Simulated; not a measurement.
Structure data:

```
Sr Hf O
1.0
     3.87468    0.00000    0.00000
     0.00000    3.87468    0.00000
     0.00000    0.00000    3.87468
Sr Hf O
1 1 3
Direct
  0.50000 0.50000 0.50000
  0.00000 0.00000 0.00000
  0.50000 0.00000 0.00000
  0.00000 0.50000 0.00000
  0.00000 0.00000 0.50000
```

### What does this file describe?

The formula is SrHfO3. Space group: Pm-3m (No. 221). Lattice: primitive cubic. The prototype is cubic perovskite. Content of the cell: 1 Sr, 1 Hf, 3 O (Z = 1). The coordination shell of Sr holds twelve O in a cuboctahedral arrangement at 2.74 Å. About every Hf there are six O in an octahedral arrangement at 1.94 Å. The neighbours of O are four Sr and two Hf in a distorted octahedral arrangement (2.74 Å to Sr, 1.94 Å to Hf). The bonds build a three-dimensional framework.

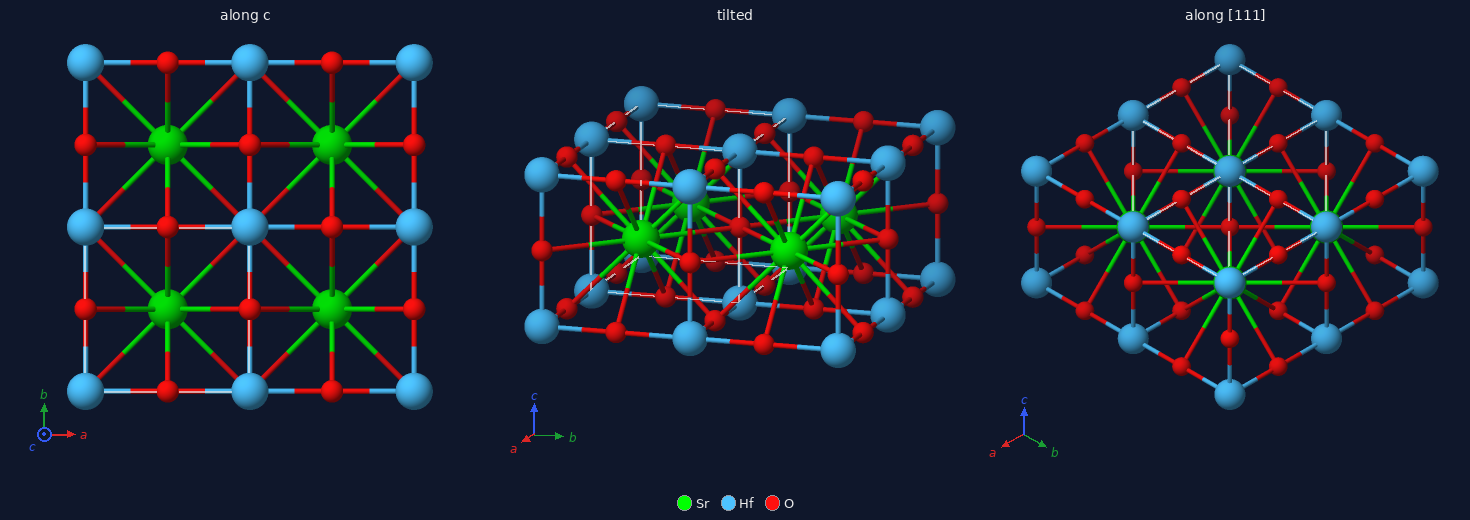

View along the c axis, slightly off an axis and along [111], drawn as a ball-and-stick model. The structure is repeated 2×2×1 times; solid lines mark one conventional unit cell. Colours: strontium green, hafnium blue, oxygen red.

The structure comes from a structure based on an entry of the Crystallography Open Database. The cell was then strained or its atoms displaced on purpose. An electronic-structure calculation with the program was run on it.

At this level of theory the cell isn't at rest (compressed, at 47 GPa), so its distances can differ from those at equilibrium, the more so the softer the solid.

The HSE06 single point behind this (5 atoms in its input) took 22 s of wall time on 4 threads of Arm Neoverse V1, with a peak memory of 0.98 GiB. Command: `dft run input.yaml --threads 4 --pin off --max-ram 4608MiB --backend cpu --events-out ev --progress --plain --runs-dir out`. The host was shared, and the program was a development build.
